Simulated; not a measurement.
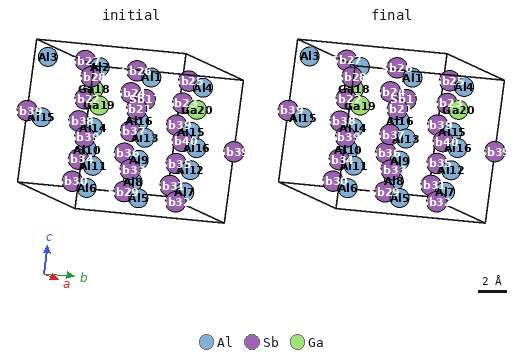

The structure of a defect cell of composition Al$_{16}$Ga$_{3}$Sb$_{21}$ before (left) and after (right) a relaxation, at one scale.

The picture is a spheres-only view of the cell of the calculation (origin shifted), seen slightly off an axis.

Case: Sb on a Ga site (a), charge +0, atoms relaxed at the host's cell.

Level of theory: DFT PBE, scalar-relativistic, plane waves, PAW. Set-up: plane-wave cutoff 420 eV; k-point mesh 2 × 2 × 2; occupations gaussian; smearing width 0.01 eV; mesh shifted by (0.5, 0.5, 0.5); no spin polarisation; atoms relaxed in a fixed cell; force threshold 0.025 eV/Å; at most 45 steps.

Q: What changed between the two?

A: The atom that moves furthest is Sb37 (0.29 Å along [3 −2 −3]). By element the largest moves are Sb 0.29 Å, Al 0.08 Å, Ga 0.06 Å. The cell doesn't change. Near-neighbour distances that change, for instance: Sb17–Sb26 2.692 → 2.969 Å, Sb17–Sb23 2.694 → 2.962 Å, Al14–Sb37 2.695 → 2.664 Å, Al13–Sb37 2.695 → 2.665 Å. Among the angles between lasting bonds that change: Sb29–Al9–Sb37 109.5° → 103.2°, Sb24–Al4–Sb25 109.5° → 104.2°, Sb22–Ga20–Sb23 109.6° → 104.3°. After 4 geometry steps the energy has fallen by 1.131 eV per cell of the calculation. Largest force component: 1.9 eV/Å at the start, 0.0097 eV/Å at the end.

Timing: the PBE relaxation behind this (40 atoms in its input) took 5.5 min on 4 threads of Arm Neoverse V2, with a peak memory of 5 GiB. Launch command: `dft run input.yaml --threads 4 --pin off --max-ram 10240MiB --backend cpu --events-out ev --progress --plain --runs-dir out`. The machine was shared with other jobs. The program was a development build.
